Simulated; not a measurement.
**WN2: geometry relaxation (part 1 of 2)**

WN2 (3 atoms in the cell), computed with DFT PBE, scalar-relativistic, plane waves, PAW, no spin polarisation.

The structure derives from an entry of the Crystallography Open Database. Figures and captions count atoms from 1; the log counts them from 0 in places.

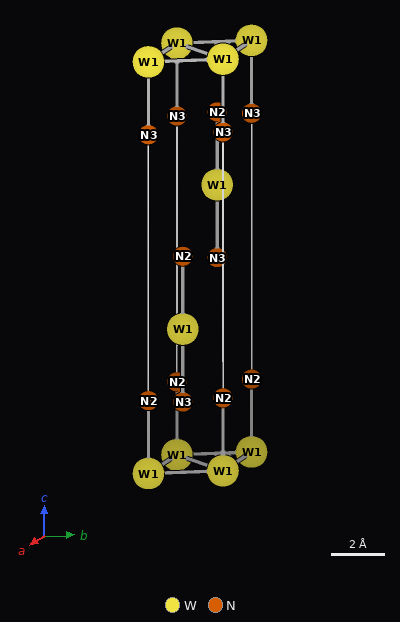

Figure 1. The structure as given in the input (ball-and-stick view of the cell 3 times as large as that of the calculation, set on its symmetry axes, seen slightly off an axis; atoms are numbered from 1 in the order of the input). An atom can appear more than once, as a periodic image.

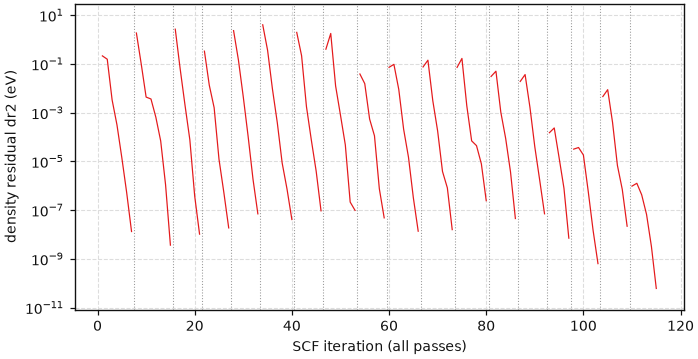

Figure 2. Convergence of the self-consistent field: density residual dr2 against the SCF iteration. The dotted lines part the SCF passes of the relaxation: geometry steps, rejected trials and re-solves on a re-selected basis. The 18 passes take 5 to 8 iterations each, 115 in all.

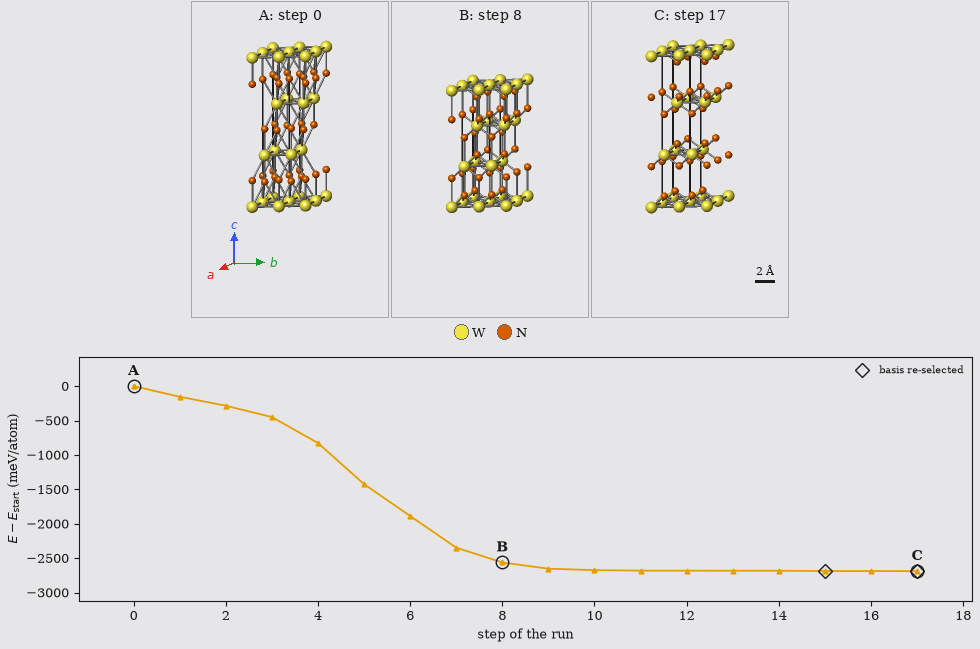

Figure 3. Frames of the relaxation (ball-and-stick view of the cell 3 times as large as that of the calculation, set on its symmetry axes, repeated 2 × 2 × 1, seen slightly off an axis) above the curves, on which the letters mark them (the first geometry is step 0 here and step 1 in the log).

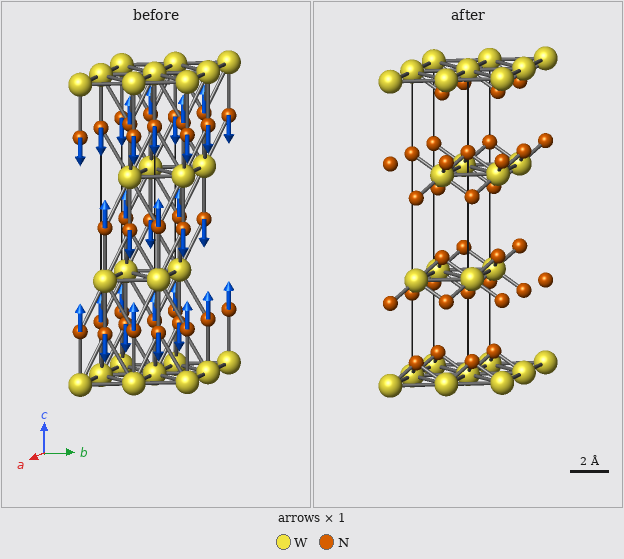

Figure 4. Before (left) and after (right) the relaxation, at one scale (ball-and-stick view of the cell 3 times as large as that of the calculation, set on its symmetry axes, repeated 2 × 2 × 1, seen slightly off an axis). The blue arrows give the displacements (without the part carried along by the change of the cell), at true length. The largest moves relative to the cell, 1.56 Å, are those of N2 and N3. W stays in place. The drawn cell changes as follows: a = b 2.890 → 3.018 Å (+4.4 %), c 16.400 → 16.608 Å (+1.3 %); the volume changes by +10.4 %. Among the contacts that change: W1–N2 2.903 → 4.498 Å, W1–W1 2.890 → 3.018 Å. New bonds form: W1–N2 (3.06 → 2.03 Å), W1–N3 (3.06 → 2.03 Å). Among the angles that change: W1–N3–W1 56.4° → 96.1°. The space group stays R-3m (No. 166). Over 15 geometry steps the energy falls by 2688 meV per atom. The largest force component goes from 0.38 to 0.019 eV/Å. Pressure: −18.90 GPa at the start and 0.23 GPa at the end. The basis was re-selected once at an unchanged geometry, which shifts the energy a little without any move. The energy change given includes the shifts at the re-selections in mid-walk, which come without any move. A last SCF at the same geometry on a re-selected plane-wave basis shifts the energy by −0.7 meV per atom. (Atoms are counted from 1 in the order of the input.)

The input that produced these results follows, with the program's output.

Input:
```yaml
crystal:
  lattice:
    - [1.4449992782, 0.8342707223, 5.4666700679]
    - [-1.4449992782, 0.8342707223, 5.4666700679]
    - [0.0, -1.6685414444, 5.4666700679]
  atoms:
    - { symbol: W, position: [0.0, 0.0, 0.0] }
    - { symbol: "N", position: [0.177, 0.177, 0.177] }
    - { symbol: "N", position: [0.823, 0.823, 0.823] }
basis:
  ecutwfc: 420
kpoints:
  mp_grid: { grid: [9, 9, 9] }
hamiltonian:
  xc: pbe
scf:
  occupations: { method: gaussian, width: 0.1 }
output:
  forces: true
  stress: true
  eigenvalues: true
relax:
  adjacent_minimum: "off"
  f_tol: 0.05
  max_steps: 80
  cell: { stress_tol: 0.5 }
```

Launched with:
```bash
dft run input.yaml --threads 4 --pin off --max-ram 9216MiB --backend cpu --events-out ev --progress --plain --runs-dir out
```

What the program printed:
```
basis.fft_grid_basis auto: the FFT boxes are laid along the combinations [[1, 0, -1], [0, 1, -1], [0, 0, 1]] of the cell's own vectors, 2.890, 2.890 and 5.716 Å long. The dense box has 20×20×40 points. Along the cell's own vectors, as sized, it would have 40×40×40, 4.00 times as many. Of the 12 symmetry operations that the crystal satisfies within crystal.symmetry.tolerance (time reversal apart; of a slab, those that keep its plane) the dense box along the cell's own vectors carries 12, and the one as laid loses 8 of those. basis.fft_grid_basis: typed keeps the cell's own vectors: state it where this run's energies or levels are differenced outside the engine with another run's, or held beside a run that keeps those vectors.
Engine: dft, aarch64-unknown-linux-gnu
Pseudopotentials: kind: paw
Pseudopotential: W, paw, valence charge 14, recommended cutoff 420 eV (normal), W.paw
Pseudopotential: N, paw, valence charge 5, recommended cutoff 420 eV (normal), N.paw
Functional definition: PBE
  parameter kappa = 0.804
  parameter beta = 0.06672455060314922
  exchange = pbe_x(kappa = kappa, mu = beta*pi^2/3)
  correlation = pbe_c(beta = beta)
Crystal: 3 atoms, lattice volume = 39.541 Å³
Basis set: ecut = 420 eV, 781 PW (Γ), FFT grids on a1−a3, a2−a3, a3, exchange–correlation on 40×40×80 points (8 copies of the dense FFT grid, shifted against one another)
Bands: 16, of which v1, the nominal top of the filled ones, is band 12 counted from 1 (11 counted from 0)
Symmetry: 12 space group operations
Space group: R-3m (ITA 166), of the structure as read, at distance tolerance 3.4e-5 Å
k-points: 85 of 729
Non-local potential: W, projectors of the file, l = 0: 3, l = 1: 2, l = 2: 2, l = 3: 1
Non-local potential: N, projectors of the file, l = 0: 2, l = 1: 2, l = 2: 1
PAW form: soft (Blöchl's): semilocal exchange-correlation on the pseudo side does not see the compensation charge
PAW one-centre angular grid: W, 590 points (default); XC on 64 Gauss nodes
PAW one-centre angular grid: N, 110 points (default); XC on 64 Gauss nodes
Initial density: superposition of atomic densities (neutral atoms: chi_scale 0, normalization atom), corrected by the library's trained network
Initial wavefunctions: pseudopotential atomic-orbital guess
Functional: x = pbe(κ = 0.804, μ = 0.2195149727645171), c = pbe(β = 0.06672455060314922)
SCF iter   1: F=—  HF=-11144.389271 eV  |F-HF|=—  |Δ(HF+E_count)|=         —  Δρ=1.57e-2  dr2=2.15e-1  ethr=1.77e-3  ⟨swp⟩=5.1  Hψ=5873  notcnv=0
preconditioner: auto → none  [metal: Δε(μ)=0.014 eV  Ē_g=8.111 eV  σ=0.100 eV  W_gap=0.08  n_scr=4 (ndim 8)  ℏωp=23.6 eV  f_vac=0.000  D(μ)=1.48/eV (n_scr^D=10)  sad-step TF]
SCF iter   2: F=—  HF=-11144.382663 eV  |F-HF|=—  |Δ(HF+E_count)|=   6.61e-3  Δρ=1.13e-2  dr2=1.57e-1  ethr=8.96e-4  ⟨swp⟩=1.0  Hψ=2040  notcnv=0
SCF iter   3: F=—  HF=-11144.368422 eV  |F-HF|=—  |Δ(HF+E_count)|=   1.42e-2  Δρ=3.32e-3  dr2=3.37e-3  ethr=6.56e-4  ⟨swp⟩=1.1  Hψ=1410  notcnv=0
SCF iter   4: F=—  HF=-11144.368341 eV  |F-HF|=—  |Δ(HF+E_count)|=   8.11e-5  Δρ=7.38e-4  dr2=3.17e-4  ethr=1.40e-5  ⟨swp⟩=1.0  Hψ=1893  notcnv=0
SCF iter   5: F=—  HF=-11144.368342 eV  |F-HF|=—  |Δ(HF+E_count)|=   1.22e-6  Δρ=2.23e-4  dr2=1.43e-5  ethr=1.32e-6  ⟨swp⟩=1.0  Hψ=1362  notcnv=0
SCF iter   6: F=—  HF=-11144.368347 eV  |F-HF|=—  |Δ(HF+E_count)|=   5.24e-6  Δρ=5.48e-5  dr2=5.24e-7  ethr=5.98e-8  ⟨swp⟩=2.2  Hψ=2285  notcnv=0
SCF iter   7: F=-11144.368348 eV  HF=-11144.368348 eV  |F-HF|=2.85e-9  |Δ(HF+E_count)|=   1.41e-7  Δρ=8.43e-6  dr2=1.33e-8  ethr=4.17e-10  ⟨swp⟩=5.2  Hψ=5666  notcnv=0
SCF 1 converged in 7 iterations: F = -11144.368348 eV  dr2 = 1.33e-8
  greatest PAW one-centre occupation: 0.999 electrons in one spin orbital (limit 2), on the W atom at site 0 (counted from 0), in its partial waves of l = 0
relax step   1: F+E_penalty+E_count = -11144.36834753 eV  Δ(F+E_penalty+E_count) = +0.000e0 eV  max|allowed force component| = 3.823e-1 eV/Å  Δτ_max = 0.0000 Å  P = -18.902 GPa  Ω = 39.541 Å³  (7 SCF iters, dr2 threshold 1.00e-7 eV, accepted)
Crystal: 3 atoms, lattice volume = 35.348 Å³
Basis set: ecut = 420 eV, 689 PW (Γ), FFT grids on a1−a3, a2−a3, a3, exchange–correlation on 40×40×80 points (8 copies of the dense FFT grid, shifted against one another)
Initial density: handed on by an earlier stage of this run
Initial wavefunctions: those handed on with the density
SCF iter   1: F=—  HF=-11145.023776 eV  |F-HF|=—  |Δ(HF+E_count)|=         —  Δρ=3.73e-2  dr2=1.87e0  ethr=3.10e-3  ⟨swp⟩=6.7  Hψ=7427  notcnv=0
preconditioner: auto → none  [metal: Δε(μ)=0.004 eV  Ē_g=8.600 eV  σ=0.100 eV  W_gap=0.02  n_scr=4 (ndim 8)  ℏωp=25.0 eV  f_vac=0.000  D(μ)=1.85/eV (n_scr^D=22)]
SCF iter   2: F=—  HF=-11144.841866 eV  |F-HF|=—  |Δ(HF+E_count)|=   1.82e-1  Δρ=1.15e-2  dr2=9.80e-2  ethr=3.10e-3  ⟨swp⟩=1.6  Hψ=2110  notcnv=0
SCF iter   3: F=—  HF=-11144.833144 eV  |F-HF|=—  |Δ(HF+E_count)|=   8.72e-3  Δρ=4.08e-3  dr2=4.38e-3  ethr=4.08e-4  ⟨swp⟩=1.6  Hψ=1446  notcnv=0
SCF iter   4: F=—  HF=-11144.833106 eV  |F-HF|=—  |Δ(HF+E_count)|=   3.85e-5  Δρ=2.00e-3  dr2=3.66e-3  ethr=1.82e-5  ⟨swp⟩=1.9  Hψ=1547  notcnv=0
SCF iter   5: F=—  HF=-11144.832825 eV  |F-HF|=—  |Δ(HF+E_count)|=   2.81e-4  Δρ=8.49e-4  dr2=6.57e-4  ethr=1.53e-5  ⟨swp⟩=1.0  Hψ=1368  notcnv=0
SCF iter   6: F=—  HF=-11144.832777 eV  |F-HF|=—  |Δ(HF+E_count)|=   4.87e-5  Δρ=2.62e-4  dr2=6.92e-5  ethr=2.74e-6  ⟨swp⟩=1.0  Hψ=1376  notcnv=0
SCF iter   7: F=—  HF=-11144.832766 eV  |F-HF|=—  |Δ(HF+E_count)|=   1.07e-5  Δρ=3.25e-5  dr2=1.12e-6  ethr=2.88e-7  ⟨swp⟩=1.0  Hψ=1400  notcnv=0
SCF iter   8: F=-11144.832766 eV  HF=-11144.832766 eV  |F-HF|=1.57e-9  |Δ(HF+E_count)|=   4.11e-9  Δρ=3.24e-6  dr2=3.67e-9  ethr=1.25e-9  ⟨swp⟩=5.3  Hψ=5725  notcnv=0
SCF 2 converged in 8 iterations: F = -11144.832766 eV  dr2 = 3.67e-9
[... from here on the iterations of each SCF are left out, up to the last one ...]
relax step   2: F+E_penalty+E_count = -11144.83276594 eV  Δ(F+E_penalty+E_count) = -4.644e-1 eV  max|allowed force component| = 1.259e0 eV/Å  Δτ_max = 0.0550 Å  P = -7.278 GPa  Ω = 35.348 Å³  energy of the carried Pulay correction = +1.310e-2 eV  (8 SCF iters, dr2 threshold 3.00e-7 eV, accepted)
Crystal: 3 atoms, lattice volume = 30.456 Å³
Basis set: ecut = 420 eV, 611 PW (Γ), FFT grids on a1−a3, a2−a3, a3, exchange–correlation on 40×40×80 points (8 copies of the dense FFT grid, shifted against one another)
preconditioner: auto → none  [metal: Δε(μ)=0.026 eV  Ē_g=9.400 eV  σ=0.100 eV  W_gap=0.15  n_scr=4 (ndim 8)  ℏωp=26.9 eV  f_vac=0.000  D(μ)=2.80/eV (n_scr^D=36)]
SCF 3 converged in 6 iterations: F = -11145.222819 eV  dr2 = 1.04e-8
relax step   3: F+E_penalty+E_count = -11145.22281861 eV  Δ(F+E_penalty+E_count) = -3.901e-1 eV  max|allowed force component| = 1.953e0 eV/Å  Δτ_max = 0.1647 Å  P = +15.699 GPa  Ω = 30.456 Å³  energy of the carried Pulay correction = +3.037e-2 eV  (6 SCF iters, dr2 threshold 3.00e-7 eV, accepted)
Crystal: 3 atoms, lattice volume = 28.328 Å³
Basis set: ecut = 420 eV, 587 PW (Γ), FFT grids on a1−a3, a2−a3, a3, exchange–correlation on 40×40×80 points (8 copies of the dense FFT grid, shifted against one another)
preconditioner: auto → none  [metal: Δε(μ)=0.020 eV  Ē_g=9.510 eV  σ=0.100 eV  W_gap=0.11  n_scr=4 (ndim 8)  ℏωp=27.9 eV  f_vac=0.000  D(μ)=2.56/eV (n_scr^D=30)]
SCF 4 converged in 6 iterations: F = -11145.717184 eV  dr2 = 1.87e-8
relax step   4: F+E_penalty+E_count = -11145.71718408 eV  Δ(F+E_penalty+E_count) = -4.944e-1 eV  max|allowed force component| = 2.557e0 eV/Å  Δτ_max = 0.1700 Å  P = +18.922 GPa  Ω = 28.328 Å³  energy of the carried Pulay correction = +3.866e-2 eV  (6 SCF iters, dr2 threshold 3.00e-7 eV, accepted)
Crystal: 3 atoms, lattice volume = 27.357 Å³
Basis set: ecut = 420 eV, 549 PW (Γ), FFT grids on a1−a3, a2−a3, a3, exchange–correlation on 40×40×80 points (8 copies of the dense FFT grid, shifted against one another)
preconditioner: auto → none  [metal: Δε(μ)=0.003 eV  Ē_g=9.757 eV  σ=0.100 eV  W_gap=0.02  n_scr=2 (ndim 8)  ℏωp=28.4 eV  f_vac=0.000  D(μ)=2.09/eV (n_scr^D=28)]
SCF 5 converged in 6 iterations: F = -11146.848692 eV  dr2 = 7.06e-8
relax step   5: F+E_penalty+E_count = -11146.84869174 eV  Δ(F+E_penalty+E_count) = -1.132e0 eV  max|allowed force component| = 3.300e0 eV/Å  Δτ_max = 0.1454 Å  P = +23.097 GPa  Ω = 27.357 Å³  energy of the carried Pulay correction = +4.262e-2 eV  (6 SCF iters, dr2 threshold 3.00e-7 eV, accepted)
Crystal: 3 atoms, lattice volume = 27.849 Å³
preconditioner: auto → none  [metal: Δε(μ)=0.034 eV  Ē_g=10.014 eV  σ=0.100 eV  W_gap=0.19  n_scr=2 (ndim 8)  ℏωp=28.1 eV  f_vac=0.000  D(μ)=1.66/eV (n_scr^D=16)]
SCF 6 converged in 7 iterations: F = -11148.643783 eV  dr2 = 4.13e-8
relax step   6: F+E_penalty+E_count = -11148.64378319 eV  Δ(F+E_penalty+E_count) = -1.795e0 eV  max|allowed force component| = 4.407e0 eV/Å  Δτ_max = 0.1558 Å  P = +22.176 GPa  Ω = 27.849 Å³  energy of the carried Pulay correction = +4.060e-2 eV  (7 SCF iters, dr2 threshold 3.00e-7 eV, accepted)
Crystal: 3 atoms, lattice volume = 26.890 Å³
Basis set: ecut = 420 eV, 541 PW (Γ), FFT grids on a1−a3, a2−a3, a3, exchange–correlation on 40×40×80 points (8 copies of the dense FFT grid, shifted against one another)
preconditioner: auto → none  [metal: Δε(μ)=0.028 eV  Ē_g=10.710 eV  σ=0.100 eV  W_gap=0.16  n_scr=8 (ndim 8)  ℏωp=28.6 eV  f_vac=0.000  D(μ)=0.78/eV (n_scr^D=2)]
SCF 7 converged in 6 iterations: F = -11150.030333 eV  dr2 = 9.40e-8
relax step   7: F+E_penalty+E_count = -11150.03033311 eV  Δ(F+E_penalty+E_count) = -1.387e0 eV  max|allowed force component| = 3.381e0 eV/Å  Δτ_max = 0.1650 Å  P = +51.264 GPa  Ω = 26.890 Å³  energy of the carried Pulay correction = +4.457e-2 eV  (6 SCF iters, dr2 threshold 3.00e-7 eV, accepted)
Crystal: 3 atoms, lattice volume = 29.487 Å³
Basis set: ecut = 420 eV, 565 PW (Γ), FFT grids on a1−a3, a2−a3, a3, exchange–correlation on 40×40×80 points (8 copies of the dense FFT grid, shifted against one another)
preconditioner: auto → LDOS  [insulator: Δε(μ)=0.103 eV  Ē_g=10.236 eV  σ=0.100 eV  W_gap=0.53  n_scr=8 (ndim 8)  ℏωp=27.4 eV  f_vac=0.014  D(μ)=0.49/eV (n_scr^D=2)  ε∞_Penn≈8.1  β→1.0]
preconditioner: auto → none  [metal: Δε(μ)=0.031 eV  Ē_g=9.818 eV  σ=0.100 eV  W_gap=0.17  n_scr=8 (ndim 8)  ℏωp=27.4 eV  f_vac=0.005  D(μ)=1.35/eV (n_scr^D=14)  β→0.5]
SCF 8 converged in 7 iterations: F = -11151.411614 eV  dr2 = 9.82e-8
relax step   8: F+E_penalty+E_count = -11151.41161448 eV  Δ(F+E_penalty+E_count) = -1.381e0 eV  max|allowed force component| = 2.284e0 eV/Å  Δτ_max = 0.1481 Å  P = +23.126 GPa  Ω = 29.487 Å³  energy of the carried Pulay correction = +3.408e-2 eV  (7 SCF iters, dr2 threshold 3.00e-7 eV, accepted)
Crystal: 3 atoms, lattice volume = 32.467 Å³
Basis set: ecut = 420 eV, 627 PW (Γ), FFT grids on a1−a3, a2−a3, a3, exchange–correlation on 40×40×80 points (8 copies of the dense FFT grid, shifted against one another)
preconditioner: auto → LDOS  [metal: Δε(μ)=0.032 eV  Ē_g=9.902 eV  σ=0.100 eV  W_gap=0.18  n_scr=8 (ndim 8)  ℏωp=26.1 eV  f_vac=0.028  D(μ)=0.79/eV (n_scr^D=2)  β→1.0]
SCF 9 converged in 6 iterations: F = -11152.057596 eV  dr2 = 4.83e-8
relax step   9: F+E_penalty+E_count = -11152.05759605 eV  Δ(F+E_penalty+E_count) = -6.460e-1 eV  max|allowed force component| = 1.138e0 eV/Å  Δτ_max = 0.1603 Å  P = +10.058 GPa  Ω = 32.467 Å³  energy of the carried Pulay correction = +2.299e-2 eV  (6 SCF iters, dr2 threshold 3.00e-7 eV, accepted)
Crystal: 3 atoms, lattice volume = 35.654 Å³
Basis set: ecut = 420 eV, 663 PW (Γ), FFT grids on a1−a3, a2−a3, a3, exchange–correlation on 40×40×80 points (8 copies of the dense FFT grid, shifted against one another)
preconditioner: auto → LDOS  [metal: Δε(μ)=0.003 eV  Ē_g=9.737 eV  σ=0.100 eV  W_gap=0.02  n_scr=8 (ndim 8)  ℏωp=24.9 eV  f_vac=0.053  D(μ)=0.55/eV (n_scr^D=2)  β→1.0]
preconditioner: auto → none  [insulator: Δε(μ)=0.145 eV  Ē_g=9.795 eV  σ=0.100 eV  W_gap=0.69  n_scr=8 (ndim 8)  ℏωp=24.9 eV  f_vac=0.038  D(μ)=0.18/eV (n_scr^D=0)  ε∞_Penn≈7.4  β→0.5]
SCF 10 converged in 7 iterations: F = -11152.328915 eV  dr2 = 1.37e-8
relax step  10: F+E_penalty+E_count = -11152.32891525 eV  Δ(F+E_penalty+E_count) = -2.713e-1 eV  max|allowed force component| = 2.520e-1 eV/Å  Δτ_max = 0.1438 Å  P = +3.273 GPa  Ω = 35.654 Å³  energy of the carried Pulay correction = +1.209e-2 eV  (7 SCF iters, dr2 threshold 3.00e-7 eV, accepted)
Crystal: 3 atoms, lattice volume = 37.894 Å³
Basis set: ecut = 420 eV, 707 PW (Γ), FFT grids on a1−a3, a2−a3, a3, exchange–correlation on 40×40×80 points (8 copies of the dense FFT grid, shifted against one another)
preconditioner: auto → LDOS  [metal: Δε(μ)=0.004 eV  Ē_g=9.674 eV  σ=0.100 eV  W_gap=0.02  n_scr=8 (ndim 8)  ℏωp=24.1 eV  f_vac=0.091  D(μ)=0.53/eV (n_scr^D=2)  β→1.0]
preconditioner: auto → none  [insulator: Δε(μ)=0.317 eV  Ē_g=9.797 eV  σ=0.100 eV  W_gap=0.97  n_scr=8 (ndim 8)  ℏωp=24.1 eV  f_vac=0.072  D(μ)=0.02/eV (n_scr^D=0)  ε∞_Penn≈7.1  β→0.5]
SCF 11 converged in 7 iterations: F = -11152.391432 eV  dr2 = 1.59e-8
relax step  11: F+E_penalty+E_count = -11152.39143164 eV  Δ(F+E_penalty+E_count) = -6.252e-2 eV  max|allowed force component| = 6.101e-2 eV/Å  Δτ_max = 0.0758 Å  P = +1.621 GPa  Ω = 37.894 Å³  energy of the carried Pulay correction = +4.976e-3 eV  (7 SCF iters, dr2 threshold 3.00e-7 eV, accepted)
```

Timing: a run of the PBE cell relaxation behind this (3 atoms in its input) took 19 s (wall time) on 4 threads of Arm Neoverse V1, with a peak memory of 0.38 GiB. The host was shared, and the program was a development build.
